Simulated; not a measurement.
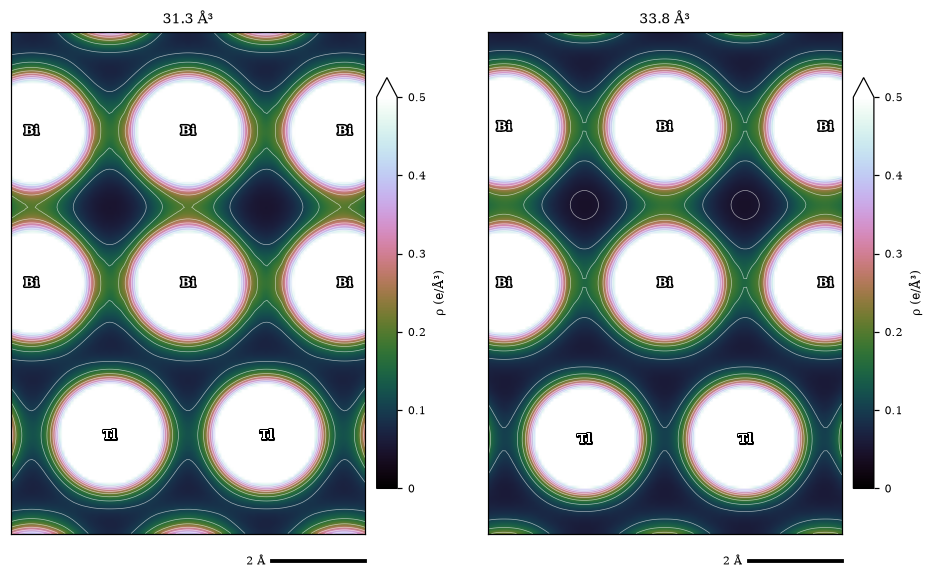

TlBi2. The valence electron density of cells scaled evenly to different volumes (given per atom above each panel), on the (110) plane of each (indices in the axes of the cell below), at one length scale and on one colour scale.

A structure from a database of computed crystals, not necessarily the ambient phase.

Computed with Kohn-Sham DFT of a periodic cell, PBEsol, built-in PAW.

In a PAW calculation such maps are meaningful between the atoms, not at the nuclei.

The largest cell:

```xyz
3
Lattice="5.8206 0.0000 0.0000 -2.9103 5.0408 0.0000 0.0000 0.0000 3.4603" Properties=species:S:1:pos:R:3 pbc="T T T"
Bi    0.0000    3.3606    1.7302
Bi    2.9103    1.6803    1.7302
Tl    0.0000    0.0000    0.0000
```

| volume (Å³/atom) | Bi–Bi contact in the plane (Å) | ρ at its midpoint (e/Å³) | pressure (GPa) | 
| --- | --- | --- | --- |
| 31.29 | 3.274 | 0.201 | −1.1 | 
| 33.20 | 3.339 | ? | ? | 
| 33.84 | 3.361 | 0.175 | −3.8 | 

Q: Estimate the missing row, and compare with the calculation.

A: Over the known rows ln ρ falls by 1.59 per Å of Bi–Bi distance (the line through the two), which gives 0.181 e/Å³ at 3.339 Å; the calculation gives 0.184 e/Å³. For the pressure, a straight line in volume between the neighbouring rows gives −3.1 GPa; the calculation gives −3.3.

Run times: 3 timed runs behind this (PBEsol single point; inputs of 3 atoms) took 2.8 to 2.9 s of wall time each, on 2 threads of Arm Neoverse V2. Launch command: `dft run input.yaml --threads 2 --pin off --max-ram 5632MiB --backend cpu --events-out ev --progress --plain --runs-dir out`. The hosts were shared with other jobs. The program was a development build.
